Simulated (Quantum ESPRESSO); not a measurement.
**Projected density-of-states run, with input and output: NiPt (part 1 of 3)**

- system: NiPt (P1, 2 atoms in the cell)
- method: Kohn-Sham DFT of a periodic cell, PBEsol, DFT+U, GBRV 1.5 PBEsol, spin-polarised (Quantum ESPRESSO 7.5)

The structure derives from a Materials Project entry.

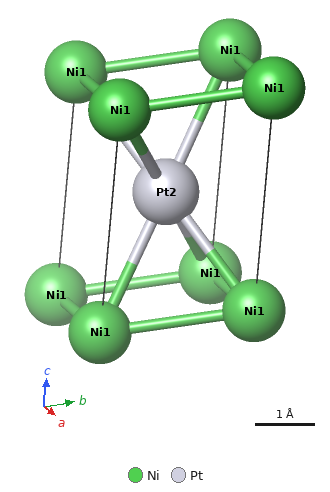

Fig. 1: The structure as given in the input (ball-and-stick view of the reduced cell, seen slightly off an axis; atoms are numbered from 1 in the order of the input). An atom can appear more than once, as a periodic image.

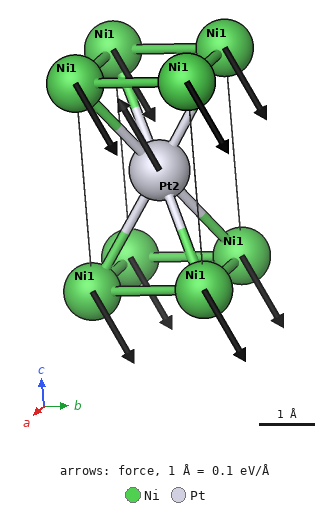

Fig. 2: Forces on the atoms as black arrows (ball-and-stick view of the reduced cell, seen slightly off an axis; atoms are numbered from 1 in the order of the input). The largest act on Ni1 (0.16 eV/Å); Pt2 (0.16 eV/Å). 

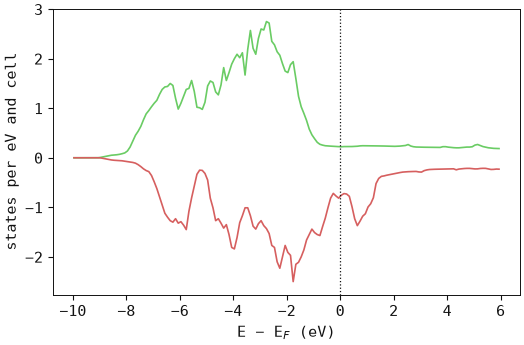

Fig. 3: Density of states from the levels on the mesh of the run, whose fine structure reflects that mesh, with energies from the Fermi level of the run (spin down drawn downwards). At the top of the window the curve may fall because the computed bands end.

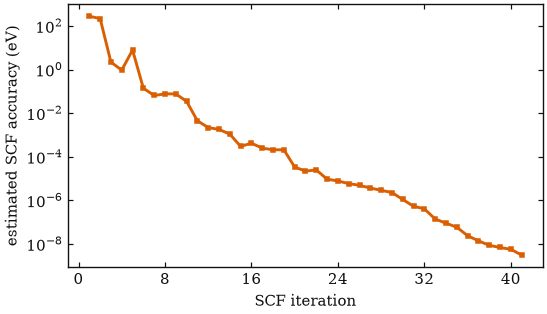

Fig. 4: Convergence of the self-consistent field: estimated SCF accuracy against the iteration. The field takes 41 iterations in all.

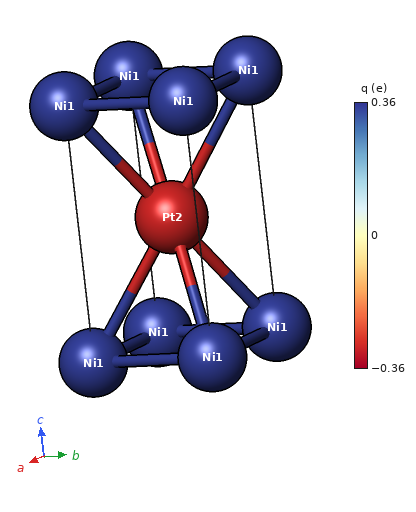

Fig. 5: Löwdin charges, as the colour of each atom (ball-and-stick view of the reduced cell, seen slightly off an axis; atoms are numbered from 1 in the order of the input). By element: Ni +0.35 and Pt −0.30 e.

These pictures come from the run below.

The input
```
&CONTROL
  calculation = 'scf'
  prefix = 'pwscf'
  outdir = './tmp'
  pseudo_dir = './pseudo'
  tprnfor = .true.
  tstress = .true.
  disk_io = 'low'
/
&SYSTEM
  ibrav = 0
  nat = 2
  ntyp = 2
  ecutwfc = 45
  ecutrho = 360
  nbnd = 28
  occupations = 'smearing'
  smearing = 'fd'
  degauss = 0.01469973
  nspin = 2
  starting_magnetization(1) = 0.0556
  starting_magnetization(2) = 0
/
&ELECTRONS
  conv_thr = 4d-10
  electron_maxstep = 120
  mixing_beta = 0.3
/
ATOMIC_SPECIES
Ni    58.6934 ni_pbesol_v1.4.uspp.F.UPF
Pt   195.0840 pt_pbesol_v1.4.uspp.F.UPF
CELL_PARAMETERS angstrom
   1.2270710700    0.7606042900    4.1751482800
  -1.3423410700    0.8861055900    4.1888492000
   0.0510523200   -1.6662208300    4.1856037300
ATOMIC_POSITIONS crystal
Ni     0.9999891100    0.9981604900    0.0034652500
Pt     0.5000108900    0.5018395100    0.4965347500
K_POINTS automatic
5 5 5 0 0 0
HUBBARD {ortho-atomic}
U Ni-3d 3.5
U Pt-5d 6.2
```

File nscf.in
```
&CONTROL
  calculation = 'nscf'
  prefix = 'pwscf'
  outdir = './tmp'
  pseudo_dir = './pseudo'
  disk_io = 'low'
/
&SYSTEM
  ibrav = 0
  nat = 2
  ntyp = 2
  ecutwfc = 45
  ecutrho = 360
  nbnd = 28
  occupations = 'tetrahedra_opt'
  nspin = 2
  starting_magnetization(1) = 0.0556
  starting_magnetization(2) = 0
/
&ELECTRONS
  conv_thr = 1d-08
  electron_maxstep = 120
  mixing_beta = 0.3
/
ATOMIC_SPECIES
Ni    58.6934 ni_pbesol_v1.4.uspp.F.UPF
Pt   195.0840 pt_pbesol_v1.4.uspp.F.UPF
CELL_PARAMETERS angstrom
   1.2270710700    0.7606042900    4.1751482800
  -1.3423410700    0.8861055900    4.1888492000
   0.0510523200   -1.6662208300    4.1856037300
ATOMIC_POSITIONS crystal
Ni     0.9999891100    0.9981604900    0.0034652500
Pt     0.5000108900    0.5018395100    0.4965347500
K_POINTS automatic
8 8 8 0 0 0
HUBBARD {ortho-atomic}
U Ni-3d 3.5
U Pt-5d 6.2
```

File projwfc.in
```
&PROJWFC
  prefix = 'pwscf'
  outdir = './tmp'
  filpdos = 'p'
  Emin = 4
  Emax = 29
  DeltaE = 0.05
/
```

Run as:
```bash
OMP_NUM_THREADS=1 pw.x -in pw.in > pw.out
OMP_NUM_THREADS=1 pw.x -in nscf.in > nscf.out
OMP_NUM_THREADS=1 projwfc.x -in projwfc.in > projwfc.out
```

Log
```
This program is part of the open-source Quantum ESPRESSO suite
     for quantum simulation of materials; please cite
         "P. Giannozzi et al., J. Phys.:Condens. Matter 21 395502 (2009);
         "P. Giannozzi et al., J. Phys.:Condens. Matter 29 465901 (2017);
         "P. Giannozzi et al., J. Chem. Phys. 152 154105 (2020);
          URL
     in publications or presentations arising from this work. More details at

     G-vector sticks info
     --------------------
     sticks:   dense  smooth     PW     G-vecs:    dense   smooth      PW
     Sum        1123     563    197                20805     7351    1519

     Using Slab Decomposition

     bravais-lattice index     =            0
     lattice parameter (alat)  =       8.3482  a.u.
     unit-cell volume          =     180.1873 (a.u.)^3
     number of atoms/cell      =            2
     number of atomic types    =            2
     number of electrons       =        34.00
     number of Kohn-Sham states=           28
     kinetic-energy cutoff     =      45.0000  Ry
     charge density cutoff     =     360.0000  Ry
     scf convergence threshold =      4.0E-10
     mixing beta               =       0.3000
     number of iterations used =            8  plain     mixing
     Exchange-correlation= SLA  PW   PSX  PSC
                           (   1   4  10   8   0   0   0)
     Hubbard projectors: ortho-atomic
     Hubbard parameters of DFT+U (Dudarev formulation) in eV:
     U(Ni-3d) =  3.5000
     U(Pt-5d) =  6.2000

     Internal variables: lda_plus_u =T, lda_plus_u_kind = 0

     Internal variables: orbital_resolved =F, hub_pot_fix =F, apply_U = F

     celldm(1)=   8.348246  celldm(2)=   0.000000  celldm(3)=   0.000000
     celldm(4)=   0.000000  celldm(5)=   0.000000  celldm(6)=   0.000000

     crystal axes: (cart. coord. in units of alat)
               a(1) = (   0.277762   0.172172   0.945095 )
               a(2) = (  -0.303855   0.200581   0.948197 )
               a(3) = (   0.011556  -0.377169   0.947462 )

     reciprocal axes: (cart. coord. in units 2 pi/alat)
               b(1) = (  1.768410  0.964968  0.362569 )
               b(2) = ( -1.677722  0.814495  0.344700 )
               b(3) = ( -0.084970 -1.777684  0.348821 )

     PseudoPot. # 1 for Ni read from file:
     ni_pbesol_v1.4.uspp.F.UPF
     Pseudo is Ultrasoft + core correction, Zval = 18.0
     Generated by new atomic code, or converted to UPF format
     Using radial grid of  865 points,  6 beta functions with:
                l(1) =   0
                l(2) =   0
                l(3) =   1
                l(4) =   1
                l(5) =   2
                l(6) =   2
     Q(r) pseudized with 10 coefficients,  rinner =    0.980   0.980   0.980
                                                       0.980   0.980

     PseudoPot. # 2 for Pt read from file:
     pt_pbesol_v1.4.uspp.F.UPF
     Pseudo is Ultrasoft + core correction, Zval = 16.0
     Generated by new atomic code, or converted to UPF format
     Using radial grid of  985 points,  6 beta functions with:
                l(1) =   0
                l(2) =   0
                l(3) =   1
                l(4) =   1
                l(5) =   2
                l(6) =   2
     Q(r) pseudized with  8 coefficients,  rinner =    1.300   1.300   1.300
                                                       1.300   1.300

     atomic species   valence    mass     pseudopotential
     Ni               18.00    58.69340     Ni( 1.00)
     Pt               16.00   195.08400     Pt( 1.00)

     Starting magnetic structure
     atomic species   magnetization
     Ni              0.056
     Pt              0.000

     No symmetry found

   Cartesian axes

     site n.     atom                  positions (alat units)
         1        Ni     tau(   1) = (  -0.0254968   0.3710748   1.8948204  )
         2        Pt     tau(   2) = (  -0.0078642  -0.0005304   1.4188481  )

     number of k points=    63  Fermi-Dirac smearing, width (Ry)=  0.0147
                       cart. coord. in units 2pi/alat
        k(    1) = (   0.0000000   0.0000000   0.0000000), wk =   0.0080000
        k(    2) = (  -0.0169940  -0.3555368   0.0697641), wk =   0.0160000
        k(    3) = (  -0.0339879  -0.7110736   0.1395283), wk =   0.0160000
        k(    4) = (  -0.3355443   0.1628989   0.0689401), wk =   0.0160000
        k(    5) = (  -0.3525383  -0.1926379   0.1387042), wk =   0.0160000
        k(    6) = (  -0.3695323  -0.5481747   0.2084684), wk =   0.0160000
        k(    7) = (  -0.3015564   0.8739725  -0.0705882), wk =   0.0160000
        k(    8) = (  -0.3185504   0.5184357  -0.0008240), wk =   0.0160000
        k(    9) = (  -0.6710887   0.3257979   0.1378802), wk =   0.0160000
        k(   10) = (  -0.6880826  -0.0297389   0.2076443), wk =   0.0160000
        k(   11) = (  -0.7050766  -0.3852757   0.2774085), wk =   0.0160000
        k(   12) = (  -0.6371008   1.0368715  -0.0016481), wk =   0.0160000
        k(   13) = (  -0.6540947   0.6813347   0.0681161), wk =   0.0160000
        k(   14) = (   0.3536820   0.1929936   0.0725137), wk =   0.0160000
        k(   15) = (   0.3366880  -0.1625432   0.1422779), wk =   0.0160000
        k(   16) = (   0.3196940  -0.5180800   0.2120420), wk =   0.0160000
        k(   17) = (   0.3876699   0.9040672  -0.0670145), wk =   0.0160000
        k(   18) = (   0.3706759   0.5485304   0.0027496), wk =   0.0160000
        k(   19) = (   0.0181376   0.3558926   0.1414538), wk =   0.0160000
        k(   20) = (   0.0011437   0.0003558   0.2112180), wk =   0.0160000
        k(   21) = (  -0.0158503  -0.3551810   0.2809821), wk =   0.0160000
        k(   22) = (   0.0521256   1.0669662   0.0019256), wk =   0.0160000
        k(   23) = (   0.0351316   0.7114294   0.0716897), wk =   0.0160000
        k(   24) = (  -0.3174067   0.5187915   0.2103939), wk =   0.0160000
        k(   25) = (  -0.3344007   0.1632547   0.2801581), wk =   0.0160000
        k(   26) = (  -0.3513946  -0.1922821   0.3499222), wk =   0.0160000
        k(   27) = (  -0.2834188   1.2298651   0.0708656), wk =   0.0160000
        k(   28) = (  -0.3004128   0.8743283   0.1406298), wk =   0.0160000
        k(   29) = (   1.0247706  -0.1328042  -0.0653665), wk =   0.0160000
        k(   30) = (   1.0077767  -0.4883410   0.0043977), wk =   0.0160000
        k(   31) = (   0.9907827  -0.8438778   0.0741618), wk =   0.0160000
        k(   32) = (   1.0587586   0.5782694  -0.2048947), wk =   0.0160000
        k(   33) = (   1.0417646   0.2227326  -0.1351306), wk =   0.0160000
        k(   34) = (   0.6892263   0.0300947   0.0035736), wk =   0.0160000
        k(   35) = (   0.6722323  -0.3254421   0.0733378), wk =   0.0160000
        k(   36) = (   0.6552384  -0.6809789   0.1431019), wk =   0.0160000
        k(   37) = (   0.7232142   0.7411683  -0.1359546), wk =   0.0160000
        k(   38) = (   0.7062203   0.3856315  -0.0661905), wk =   0.0160000
        k(   39) = (   0.7073639   0.3859873   0.1450275), wk =   0.0160000
        k(   40) = (   0.6903700   0.0304505   0.2147916), wk =   0.0160000
        k(   41) = (   0.6733760  -0.3250863   0.2845557), wk =   0.0160000
        k(   42) = (   0.7413519   1.0970609   0.0054992), wk =   0.0160000
        k(   43) = (   0.7243579   0.7415241   0.0752633), wk =   0.0160000
        k(   44) = (   0.3718196   0.5488862   0.2139676), wk =   0.0160000
        k(   45) = (   0.3548256   0.1933494   0.2837317), wk =   0.0160000
        k(   46) = (   0.3378317  -0.1621874   0.3534958), wk =   0.0160000
        k(   47) = (   0.4058075   1.2599598   0.0744393), wk =   0.0160000
        k(   48) = (   0.3888136   0.9044230   0.1442034), wk =   0.0160000
        k(   49) = (   0.0362752   0.7117852   0.2829077), wk =   0.0160000
        k(   50) = (   0.0192813   0.3562484   0.3526718), wk =   0.0160000
        k(   51) = (   0.0022873   0.0007116   0.4224359), wk =   0.0160000
        k(   52) = (   0.0702632   1.4228588   0.1433794), wk =   0.0160000
        k(   53) = (   0.0532692   1.0673220   0.2131435), wk =   0.0160000
        k(   54) = (   1.3784526   0.0601894   0.0071473), wk =   0.0160000
        k(   55) = (   1.3614586  -0.2953474   0.0769114), wk =   0.0160000
        k(   56) = (   1.3444647  -0.6508842   0.1466755), wk =   0.0160000
        k(   57) = (   1.4124405   0.7712630  -0.1323810), wk =   0.0160000
        k(   58) = (   1.3954466   0.4157262  -0.0626169), wk =   0.0160000
        k(   59) = (   1.0429083   0.2230883   0.0760874), wk =   0.0160000
        k(   60) = (   1.0259143  -0.1324485   0.1458515), wk =   0.0160000
        k(   61) = (   1.0089203  -0.4879853   0.2156156), wk =   0.0160000
        k(   62) = (   1.0768962   0.9341619  -0.0634409), wk =   0.0160000
        k(   63) = (   1.0599022   0.5786251   0.0063232), wk =   0.0160000

     Dense  grid:    20805 G-vectors     FFT dimensions: (  54,  54,  54)

     Smooth grid:     7351 G-vectors     FFT dimensions: (  36,  40,  40)

     Check: negative core charge=   -0.000004
     Generating pointlists ...
     new r_m :   0.2385 (alat units)  1.9907 (a.u.) for type    1
     new r_m :   0.2385 (alat units)  1.9907 (a.u.) for type    2

     Initial potential from superposition of free atoms

     starting charge      31.5000, renormalised to      34.0000

     negative rho (up, down):  9.862E-02 9.862E-02

     STARTING HUBBARD OCCUPATIONS:

     =================== HUBBARD OCCUPATIONS ===================
     ------------------------ ATOM    1 ------------------------
     Tr[ns(  1)] (up, down, total) =   5.00000  3.00000  8.00000
     Atomic magnetic moment for atom   1 =   2.00000
     SPIN  1
     eigenvalues:
       1.000  1.000  1.000  1.000  1.000
     eigenvectors (columns):
       1.000  0.000  0.000  0.000  0.000
       0.000  1.000  0.000  0.000  0.000
       0.000  0.000  1.000  0.000  0.000
       0.000  0.000  0.000  1.000  0.000
       0.000  0.000  0.000  0.000  1.000
     occupation matrix ns (before diag.):
       1.000  0.000  0.000  0.000  0.000
       0.000  1.000  0.000  0.000  0.000
       0.000  0.000  1.000  0.000  0.000
       0.000  0.000  0.000  1.000  0.000
       0.000  0.000  0.000  0.000  1.000
     SPIN  2
     eigenvalues:
       0.600  0.600  0.600  0.600  0.600
     eigenvectors (columns):
       1.000  0.000  0.000  0.000  0.000
       0.000  1.000  0.000  0.000  0.000
       0.000  0.000  1.000  0.000  0.000
       0.000  0.000  0.000  1.000  0.000
       0.000  0.000  0.000  0.000  1.000
     occupation matrix ns (before diag.):
       0.600  0.000  0.000  0.000  0.000
       0.000  0.600  0.000  0.000  0.000
       0.000  0.000  0.600  0.000  0.000
       0.000  0.000  0.000  0.600  0.000
       0.000  0.000  0.000  0.000  0.600
     ------------------------ ATOM    2 ------------------------
     Tr[ns(  2)] (up, down, total) =   4.75000  4.75000  9.50000
     Atomic magnetic moment for atom   2 =   0.00000
     SPIN  1
     eigenvalues:
       0.950  0.950  0.950  0.950  0.950
     eigenvectors (columns):
       1.000  0.000  0.000  0.000  0.000
       0.000  1.000  0.000  0.000  0.000
       0.000  0.000  1.000  0.000  0.000
       0.000  0.000  0.000  1.000  0.000
       0.000  0.000  0.000  0.000  1.000
     occupation matrix ns (before diag.):
       0.950  0.000  0.000  0.000  0.000
       0.000  0.950  0.000  0.000  0.000
       0.000  0.000  0.950  0.000  0.000
       0.000  0.000  0.000  0.950  0.000
       0.000  0.000  0.000  0.000  0.950
     SPIN  2
     eigenvalues:
       0.950  0.950  0.950  0.950  0.950
     eigenvectors (columns):
       1.000  0.000  0.000  0.000  0.000
       0.000  1.000  0.000  0.000  0.000
```

The Quantum ESPRESSO run behind this (2 atoms in its input) needed 12 min of wall time on one thread of Intel Xeon Platinum 8259CL (Skylake/Cascade Lake). The host was shared with other jobs, which can slow a run.
